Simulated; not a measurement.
**Geometry relaxation of Ge₈S (part 3 of 3)**

Ge₈S (slab, 9 atoms in the cell); DFT PBEsol, scalar-relativistic, plane waves, PAW, no spin polarisation; cutoff 420 eV, 7×5×1 k-mesh, Gaussian smearing of 0.1 eV. The structure derives from an entry of the Crystallography Open Database. The input holds or restrains some coordinates. It belongs to a series of runs on one base structure; here: S put at a hollow Ge-Ge-Ge site.

Geometry of the input (Å; fractional positions):
```
4.0134  0.0000  0.0000
0.0000  5.6758  0.0000
0.0000  0.0000  25.0201
Ge 0.5000  0.0000  0.3397
Ge 0.0000  0.2500  0.3397
Ge 0.0000  0.5000  0.4199
Ge 0.5000  0.7500  0.4199
Ge 0.5000  -0.0012  0.5025
Ge 0.0000  0.2512  0.5025
Ge 0.0000  0.5028  0.5819
Ge 0.5000  0.7472  0.5819
S  0.0000  -0.0009  0.5723
```

### Trajectory as extended XYZ (Å, eV, eV/Å), 14 frames, from step=1 to step=14
```
9
Lattice="4.0134 0.0000 0.0000 0.0000 5.6758 0.0000 0.0000 0.0000 25.0201" Properties=species:S:1:pos:R:3:forces:R:3 step=1 energy=-34907.98474
Ge    2.0067    0.0000    8.5000    0.0000   0.1940   0.0024
Ge    0.0000    1.4189    8.5000    0.0000  -0.1149   0.0668
Ge    0.0000    2.8379   10.5067    0.0000   0.0491  -0.4415
Ge    2.0067    4.2568   10.5067    0.0000   0.1654  -0.1468
Ge    2.0067   -0.0067   12.5716    0.0000  -0.0766  -1.5758
Ge    0.0000    1.4256   12.5716    0.0000   1.1621  -1.6653
Ge    0.0000    2.8537   14.5596    0.0000  -0.6397   0.5173
Ge    2.0067    4.2410   14.5596    0.0000   0.0600   0.4626
S     0.0000   -0.0053   14.3196    0.0000  -0.7995   2.7805
9
Lattice="4.0134 0.0000 0.0000 0.0000 5.6758 0.0000 0.0000 0.0000 25.0201" Properties=species:S:1:pos:R:3:forces:R:3 step=2 energy=-34908.54735
Ge    2.0067    0.0000    8.5000    0.0000   0.1854  -0.0638
Ge    0.0000    1.4189    8.5000    0.0000  -0.0953   0.1439
Ge    0.0000    2.8379   10.5067    0.0000   0.0301  -0.3960
Ge    2.0067    4.2568   10.5067    0.0000   0.0273  -0.2860
Ge    2.0067   -0.0271   12.5255    0.0000   0.0056  -0.6504
Ge    0.0000    1.4337   12.5876    0.0000   0.3602  -0.9006
Ge    0.0000    2.7873   14.6693    0.0000  -0.4952   0.3296
Ge    2.0067    4.2419   14.6296    0.0000   0.2777  -0.0867
S     0.0000    0.0188   14.5127    0.0000  -0.2953   1.9098
9
Lattice="4.0134 0.0000 0.0000 0.0000 5.6758 0.0000 0.0000 0.0000 25.0201" Properties=species:S:1:pos:R:3:forces:R:3 step=3 energy=-34908.95414
Ge    2.0067    0.0000    8.5000    0.0000   0.1851  -0.1498
Ge    0.0000    1.4189    8.5000    0.0000  -0.0995   0.2177
Ge    0.0000    2.8379   10.5067    0.0000   0.0167  -0.4173
Ge    2.0067    4.2568   10.5067    0.0000  -0.0787  -0.3777
Ge    2.0067   -0.0242   12.4773    0.0000   0.0772  -0.2838
Ge    0.0000    1.4186   12.5669    0.0000   0.0147  -0.3953
Ge    0.0000    2.7355   14.7066    0.0000  -0.4586   0.2064
Ge    2.0067    4.2635   14.6105    0.0000   0.1295  -0.2644
S     0.0000    0.0455   14.7093    0.0000   0.2139   1.4643
9
Lattice="4.0134 0.0000 0.0000 0.0000 5.6758 0.0000 0.0000 0.0000 25.0201" Properties=species:S:1:pos:R:3:forces:R:3 step=4 energy=-34909.25742
Ge    2.0067    0.0000    8.5000    0.0000   0.1935  -0.2237
Ge    0.0000    1.4189    8.5000    0.0000  -0.1195   0.2466
Ge    0.0000    2.8379   10.5067    0.0000  -0.0166  -0.3964
Ge    2.0067    4.2568   10.5067    0.0000  -0.1309  -0.3973
Ge    2.0067   -0.0146   12.4460    0.0000   0.0183  -0.0453
Ge    0.0000    1.4006   12.5476    0.0000   0.0947  -0.1551
Ge    0.0000    2.6832   14.7291    0.0000  -0.3864   0.0687
Ge    2.0067    4.2769   14.5695    0.0000   0.1788  -0.2787
S     0.0000    0.0965   14.8962    0.0000   0.1680   1.1808
9
Lattice="4.0134 0.0000 0.0000 0.0000 5.6758 0.0000 0.0000 0.0000 25.0201" Properties=species:S:1:pos:R:3:forces:R:3 step=5 energy=-34909.50560
Ge    2.0067    0.0000    8.5000    0.0000   0.2575  -0.1993
Ge    0.0000    1.4189    8.5000    0.0000  -0.1881   0.2047
Ge    0.0000    2.8379   10.5067    0.0000  -0.0508  -0.3368
Ge    2.0067    4.2568   10.5067    0.0000  -0.1118  -0.3757
Ge    2.0067   -0.0055   12.4378    0.0000   0.0453  -0.0786
Ge    0.0000    1.4042   12.5384    0.0000   0.1439  -0.1614
Ge    0.0000    2.6327   14.7383    0.0000  -0.3433   0.0316
Ge    2.0067    4.2991   14.5277    0.0000   0.1823  -0.1030
S     0.0000    0.1281   15.0886    0.0000   0.0652   1.0187
9
Lattice="4.0134 0.0000 0.0000 0.0000 5.6758 0.0000 0.0000 0.0000 25.0201" Properties=species:S:1:pos:R:3:forces:R:3 step=6 energy=-34909.71142
Ge    2.0067    0.0000    8.5000    0.0000   0.2988  -0.1276
Ge    0.0000    1.4189    8.5000    0.0000  -0.2476   0.1040
Ge    0.0000    2.8379   10.5067    0.0000  -0.0320  -0.3049
Ge    2.0067    4.2568   10.5067    0.0000  -0.0998  -0.4106
Ge    2.0067    0.0087   12.4284    0.0000   0.0825  -0.0363
Ge    0.0000    1.4208   12.5142    0.0000   0.0962  -0.1130
Ge    0.0000    2.5717   14.7400    0.0000  -0.3368   0.0355
Ge    2.0067    4.3301   14.5103    0.0000   0.2298   0.1568
S     0.0000    0.1409   15.2832    0.0000   0.0093   0.6964
9
Lattice="4.0134 0.0000 0.0000 0.0000 5.6758 0.0000 0.0000 0.0000 25.0201" Properties=species:S:1:pos:R:3:forces:R:3 step=7 energy=-34909.87162
Ge    2.0067    0.0000    8.5000    0.0000   0.3098  -0.0980
Ge    0.0000    1.4189    8.5000    0.0000  -0.2969   0.0344
Ge    0.0000    2.8379   10.5067    0.0000   0.0045  -0.2747
Ge    2.0067    4.2568   10.5067    0.0000  -0.0392  -0.3133
Ge    2.0067    0.0209   12.4379    0.0000   0.0294  -0.0411
Ge    0.0000    1.4335   12.4936    0.0000   0.0403  -0.0499
Ge    0.0000    2.4958   14.7514    0.0000  -0.3685   0.0866
Ge    2.0067    4.3888   14.5596    0.0000   0.3437   0.3096
S     0.0000    0.1480   15.4748    0.0000  -0.0221   0.3454
9
Lattice="4.0134 0.0000 0.0000 0.0000 5.6758 0.0000 0.0000 0.0000 25.0201" Properties=species:S:1:pos:R:3:forces:R:3 step=8 energy=-34910.00480
Ge    2.0067    0.0000    8.5000    0.0000   0.2951  -0.1030
Ge    0.0000    1.4189    8.5000    0.0000  -0.2945   0.0212
Ge    0.0000    2.8379   10.5067    0.0000  -0.0333  -0.1485
Ge    2.0067    4.2568   10.5067    0.0000  -0.0029  -0.1696
Ge    2.0067    0.0210   12.4583    0.0000   0.1270  -0.0388
Ge    0.0000    1.4411   12.5101    0.0000   0.0204  -0.0324
Ge    0.0000    2.4415   14.8124    0.0000  -0.2407   0.0364
Ge    2.0067    4.5467   14.6823    0.0000   0.0059   0.2618
S     0.0000    0.1567   15.6418    0.0000   0.1230   0.1726
9
Lattice="4.0134 0.0000 0.0000 0.0000 5.6758 0.0000 0.0000 0.0000 25.0201" Properties=species:S:1:pos:R:3:forces:R:3 step=9 energy=-34910.04170
Ge    2.0067    0.0000    8.5000    0.0000   0.2923  -0.0460
Ge    0.0000    1.4189    8.5000    0.0000  -0.3049  -0.0465
Ge    0.0000    2.8379   10.5067    0.0000  -0.0217  -0.0302
Ge    2.0067    4.2568   10.5067    0.0000   0.1521   0.0642
Ge    2.0067    0.0496   12.5028    0.0000  -0.2597   0.1864
Ge    0.0000    1.4602   12.5349    0.0000  -0.0761  -0.0743
Ge    0.0000    2.3553   14.8688    0.0000   0.0580   0.1202
Ge    2.0067    4.5956   14.8691    0.0000   0.0330  -0.2621
S     0.0000    0.1833   15.8168    0.0000   0.1276   0.0879
9
Lattice="4.0134 0.0000 0.0000 0.0000 5.6758 0.0000 0.0000 0.0000 25.0201" Properties=species:S:1:pos:R:3:forces:R:3 step=10 energy=-34910.05465
Ge    2.0067    0.0000    8.5000    0.0000   0.2835  -0.0767
Ge    0.0000    1.4189    8.5000    0.0000  -0.2954  -0.0189
Ge    0.0000    2.8379   10.5067    0.0000  -0.0640  -0.0275
Ge    2.0067    4.2568   10.5067    0.0000   0.0988   0.0606
Ge    2.0067    0.0167   12.5154    0.0000  -0.0234  -0.0327
Ge    0.0000    1.4387   12.5267    0.0000  -0.0560  -0.0035
Ge    0.0000    2.3617   14.8677    0.0000   0.1690  -0.0221
Ge    2.0067    4.6276   14.8413    0.0000  -0.1103   0.1259
S     0.0000    0.2346   15.8348    0.0000  -0.0023  -0.0045
9
Lattice="4.0134 0.0000 0.0000 0.0000 5.6758 0.0000 0.0000 0.0000 25.0201" Properties=species:S:1:pos:R:3:forces:R:3 step=11 energy=-34910.06661
Ge    2.0067    0.0000    8.5000    0.0000   0.2778  -0.1152
Ge    0.0000    1.4189    8.5000    0.0000  -0.3112   0.0293
Ge    0.0000    2.8379   10.5067    0.0000  -0.0900  -0.0452
Ge    2.0067    4.2568   10.5067    0.0000   0.1111   0.1213
Ge    2.0067   -0.0114   12.5465    0.0000  -0.0300   0.0846
Ge    0.0000    1.4167   12.5137    0.0000  -0.0301  -0.0598
Ge    0.0000    2.4866   14.7819    0.0000  -0.0949   0.1467
Ge    2.0067    4.6980   14.9381    0.0000   0.0219  -0.0946
S     0.0000    0.3918   15.8606    0.0000   0.1454  -0.0669
9
Lattice="4.0134 0.0000 0.0000 0.0000 5.6758 0.0000 0.0000 0.0000 25.0201" Properties=species:S:1:pos:R:3:forces:R:3 step=12 energy=-34910.07052
Ge    2.0067    0.0000    8.5000    0.0000   0.2761  -0.1360
Ge    0.0000    1.4189    8.5000    0.0000  -0.3155   0.0539
Ge    0.0000    2.8379   10.5067    0.0000  -0.0825  -0.0738
Ge    2.0067    4.2568   10.5067    0.0000   0.1168   0.1502
Ge    2.0067   -0.0191   12.5555    0.0000  -0.0271   0.0599
Ge    0.0000    1.4102   12.5061    0.0000  -0.0268  -0.0311
Ge    0.0000    2.5115   14.7653    0.0000   0.0121   0.0551
Ge    2.0067    4.7161   14.9511    0.0000   0.0623  -0.0594
S     0.0000    0.4756   15.8631    0.0000  -0.0156  -0.0185
9
Lattice="4.0134 0.0000 0.0000 0.0000 5.6758 0.0000 0.0000 0.0000 25.0201" Properties=species:S:1:pos:R:3:forces:R:3 step=13 energy=-34910.07129
Ge    2.0067    0.0000    8.5000    0.0000   0.2754  -0.1406
Ge    0.0000    1.4189    8.5000    0.0000  -0.3127   0.0594
Ge    0.0000    2.8379   10.5067    0.0000  -0.0871  -0.0715
Ge    2.0067    4.2568   10.5067    0.0000   0.1164   0.1557
Ge    2.0067   -0.0182   12.5557    0.0000   0.0086  -0.0116
Ge    0.0000    1.4104   12.5072    0.0000   0.0108   0.0026
Ge    0.0000    2.5169   14.7755    0.0000   0.0138  -0.0207
Ge    2.0067    4.7379   14.9437    0.0000  -0.0323  -0.0054
S     0.0000    0.4687   15.8537    0.0000   0.0071   0.0321
9
Lattice="4.0134 0.0000 0.0000 0.0000 5.6758 0.0000 0.0000 0.0000 25.0201" Properties=species:S:1:pos:R:3:forces:R:3 step=14 energy=-34910.07154
Ge    2.0067    0.0000    8.5000    0.0000   0.2759  -0.1396
Ge    0.0000    1.4189    8.5000    0.0000  -0.3127   0.0579
Ge    0.0000    2.8379   10.5067    0.0000  -0.0821  -0.0776
Ge    2.0067    4.2568   10.5067    0.0000   0.1197   0.1571
Ge    2.0067   -0.0168   12.5553    0.0000  -0.0015  -0.0038
Ge    0.0000    1.4121   12.5069    0.0000   0.0001   0.0016
Ge    0.0000    2.5209   14.7718    0.0000   0.0003   0.0013
Ge    2.0067    4.7336   14.9423    0.0000  -0.0004   0.0016
S     0.0000    0.4762   15.8575    0.0000   0.0007   0.0015
```

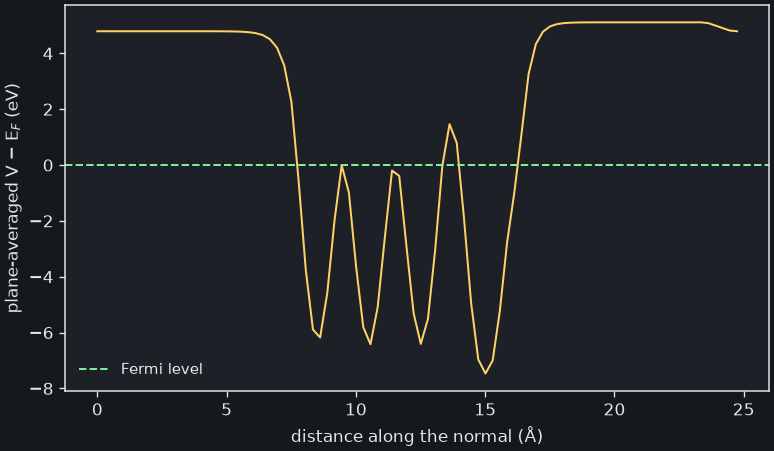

Figure 1. Plane average of the electrostatic potential energy of an electron across the cell, from the Fermi level. The vacuum level lies 5.11 eV above the Fermi level on the upper side and 4.79 eV on the lower.

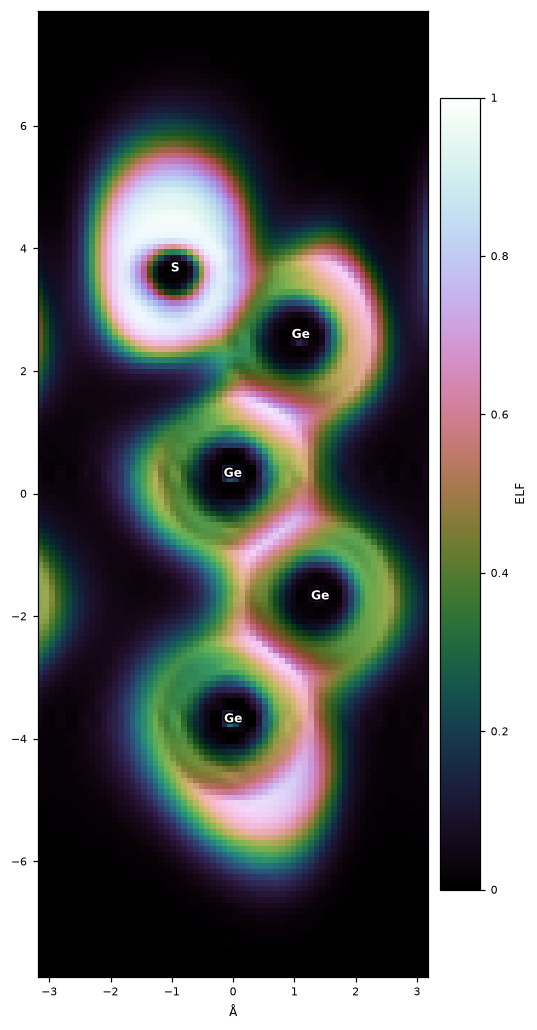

Figure 2. ELF on the (100) plane of the calculation cell, a cut from vacuum to vacuum. Atoms in the plane: Ge and S. Ge–S (2.32 Å): the ELF is about 0.70 at the midpoint. In a PAW calculation such maps are meaningful between the atoms, not at the nuclei.

### Key numbers

```json
{"quantity": "outcome", "value": "converged under the restraints of the input"}
{"quantity": "electrons treated", "value": "118"}
{"quantity": "free energy", "value": "−34910.0715 eV"}
{"quantity": "work function, top face", "value": "5.11 eV"}
{"quantity": "work function, bottom face", "value": "4.79 eV"}
{"quantity": "Fermi energy", "value": "−0.400 eV"}
{"quantity": "gap on the k-point mesh", "value": "none (metallic)"}
{"quantity": "final volume", "value": "569.93 Å³"}
{"quantity": "work function (upper face)", "value": "5.11 eV"}
{"quantity": "largest force (length of the vector) at the end, held atoms and coordinates included", "value": "0.318 eV/Å"}
{"quantity": "hardware", "value": "2 threads of AMD EPYC (Zen 5), 32 GiB of memory available, shared host"}
{"quantity": "wall time", "value": "1.7 min (CPU time 3.4 min)"}
{"quantity": "peak memory", "value": "1.1 GiB"}
```
